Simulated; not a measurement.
## Energy of BN along a strain of the cell

System: BN (2 atoms in the cell).
Method: DFT PBEsol, scalar-relativistic, plane waves, PAW, no spin polarisation.

The 8 runs differ only in the geometry, by a strain of the cell at fixed fractional positions. Against run 4, the strain is εyy = η. The structure derives from a Materials Project entry.

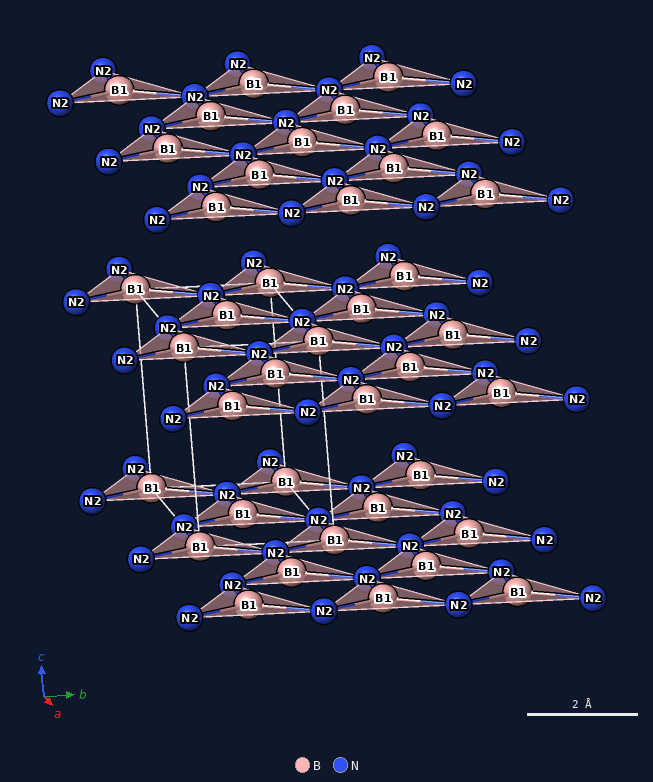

Figure 1. The structure of run 4 (polyhedral view of the cell 2 times as large as that of the calculation, set on its symmetry axes, repeated 2 × 2 × 2, seen slightly off an axis; polyhedra are completed across the faces of the cell; atoms are numbered from 1 in the order of the input).

**Input of run 4**
```yaml
crystal:
  lattice:
    - [1.2511217832, 0.7494230795, 3.3729344033]
    - [-1.2511217832, 0.7494230795, 3.3729344033]
    - [0.0, -1.498846159, 3.3729344033]
  atoms:
    - { symbol: B, position: [0.9996712, 0.9996712, 0.9996712] }
    - { symbol: "N", position: [0.3327618, 0.3327618, 0.3327618] }
basis:
  ecutwfc: 420
kpoints:
  mp_grid: { grid: [12, 12, 12] }
hamiltonian:
  xc: pbesol
scf:
  occupations: { method: gaussian, width: 0.05 }
output:
  forces: true
  stress: true
  eigenvalues: true
```

Lattice vectors (Å) and fractional positions of run 4:
```
   1.251122    0.749423    3.372934
  -1.251122    0.749423    3.372934
   0.000000   -1.498846    3.372934
B   0.999671  0.999671  0.999671
N   0.332762  0.332762  0.332762
```

Run 7 differs from it as follows:
```diff
-    - [1.2511217832, 0.7494230795, 3.3729344033]
-    - [-1.2511217832, 0.7494230795, 3.3729344033]
-    - [0.0, -1.498846159, 3.3729344033]
+    - [1.2511217832, 0.8171059157, 3.3729344033]
+    - [-1.2511217832, 0.8171059157, 3.3729344033]
+    - [0.0, -1.6342118314, 3.3729344033]
```

**Results, with one run withheld**

| run | strain parameter η (%) | free energy per atom, from the lowest run given (meV) | pressure (GPa) | gap on the mesh (eV) |
| --- | --- | --- | --- | --- |
| 1 | −14.4578 | 397.92 | 59.96 | 4.15 |
| 2 | −10.8434 | 144.10 | 35.29 | 4.20 |
| 3 | −7.2289 | 9.58 | 15.93 | 4.20 |
| 4 | 0.0000 | 0.00 | −11.20 | 3.95 |
| 5 | 3.6145 | 88.82 | −20.50 | 3.71 |
| 6 | 7.2289 | 222.30 | −27.73 | 3.48 |
| 7 | 9.0313 | ? | ? | ? |
| 8 | 10.8434 | 390.63 | −33.28 | 3.28 |

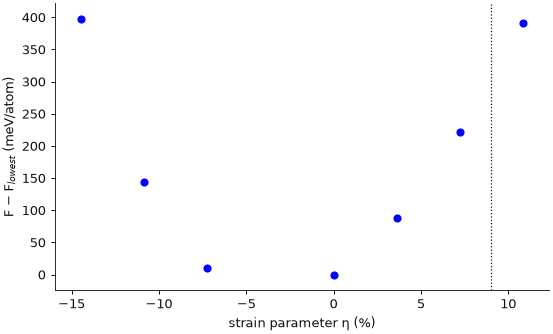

Figure 2. Free energy per atom of the runs given; the dotted line marks run 7.

What should run 7 give?

A cubic polynomial in the coordinate, fitted to the 7 runs given, misses them by at most 3.41 meV per atom. With x = η + 1.5490, it reads F = −25.555 + 10.5 x + 2.583 x² − 0.059031 x³ (meV per atom). At run 7 it gives 304.77 meV per atom, and the run itself gives 302.42. The fit has its minimum at η = −3.4568 %. The gap on the mesh lies between 3.28 eV (run 8) and 4.20 eV (run 2); run 7 has 3.38 eV. These are gaps of this functional on this mesh, which can miss the band edges; they aren't the measured gap.

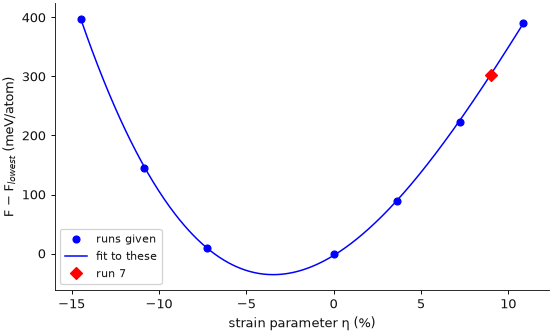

Figure 3. The fit and the withheld run.

**Output, shortened to warnings, some set-up lines, iterations and results (run 7)**
```
Basis set: ecut = 420 eV, 411 PW (Γ), FFT grids on a1−a2, a1−a3, a1, exchange–correlation on 36×40×50 points (8 copies of the dense FFT grid, shifted against one another)
Symmetry: 2 space group operations
k-points: 476 of 1728 (time reversal used)
Initial density: superposition of atomic densities (neutral atoms: chi_scale 0, normalization atom), corrected by the library's trained network
[...]
SCF iter   1: F=—  HF=-533.114504 eV  |F-HF|=—  |Δ(HF+E_count)|=         —  Δρ=9.75e-3  dr2=1.79e-2  ethr=1.77e-3  ⟨swp⟩=4.0  Hψ=24785  notcnv=0
SCF iter   2: F=—  HF=-533.111283 eV  |F-HF|=—  |Δ(HF+E_count)|=   3.22e-3  Δρ=4.37e-3  dr2=3.35e-3  ethr=2.24e-4  ⟨swp⟩=2.9  Hψ=10976  notcnv=0
SCF iter   3: F=—  HF=-533.110423 eV  |F-HF|=—  |Δ(HF+E_count)|=   8.60e-4  Δρ=1.11e-3  dr2=1.88e-4  ethr=4.19e-5  ⟨swp⟩=2.7  Hψ=6009  notcnv=0
SCF iter   4: F=—  HF=-533.110466 eV  |F-HF|=—  |Δ(HF+E_count)|=   4.28e-5  Δρ=1.50e-4  dr2=2.70e-6  ethr=2.35e-6  ⟨swp⟩=2.0  Hψ=5649  notcnv=0
SCF iter   5: F=—  HF=-533.110479 eV  |F-HF|=—  |Δ(HF+E_count)|=   1.35e-5  Δρ=2.31e-5  dr2=3.48e-8  ethr=3.38e-8  ⟨swp⟩=2.9  Hψ=5676  notcnv=0
SCF iter   6: F=-533.110480 eV  HF=-533.110480 eV  |F-HF|=5.61e-10  |Δ(HF+E_count)|=   8.84e-8  Δρ=1.74e-6  dr2=3.86e-10  ethr=4.35e-10  ⟨swp⟩=2.4  Hψ=14186  notcnv=0
SCF 1 converged in 6 iterations: F = -533.110480 eV  dr2 = 3.86e-10
SCF converged after 6 iterations
Free energy (F): -533.110480 eV
Harris-Foulkes:  -533.110480 eV  (|F-HF|=5.61e-10)
Internal energy: -533.110480 eV  (E = F + TS)
E sigma→0 (E₀):  -533.110480 eV
Fermi energy:    5.329986 eV
--- Per-component energies (eV) ---
  E_band       = -25.297892
  E_kinetic    = 174.386207
  E_local      = -336.735134  (includes V_loc(G=0)·N_el)
  E_nonlocal   = 56.435540
  E_hartree    = 106.649367
  E_xc         = -88.993158
  E_vxc        = -110.801223  (∫ρ·V_xc dr)
  E_paw        = -197.954928  (= ΣΔE_a)
  E_vpaw       = -21.882156  (= ΣTr[D̂ρ^β])
  E_aug_tail   = 0.000093  (compensation charges beyond the density's cutoff)
  E_ewald      = -246.941275
  E_core_change = 0.042810  (= ΣΔE_core)
  E_smearing   = -0.000000  (= −TS)
  E_closure    = -0.000000  (closes the sum)
  Σ components = -533.110480   (vs F -533.110480, Δ=0.00e0)
--- Forces (eV/Å), atoms counted from 1 ---
  atom   1  B      0.00000000    -0.24237733     0.01329551
  atom   2  N      0.00000000     0.24236931    -0.01327573
  max |Σ_I F_I| component: 1.98e-5 eV/Å
--- Stress (GPa, compression-positive) ---
      -13.476656      -0.000000      -0.000000
       -0.000000     -78.774966       0.315414
       -0.000000       0.315414       0.202751
  P = ⅓ Tr σ = -30.6830 GPa (-306.830 kbar)
```

Cost: 7 timed runs behind this (PBEsol single point; inputs of 2 atoms) took 4.5 to 6 s of wall time each (median 4.9 s), on one thread (processor not recorded). The program was a development build.
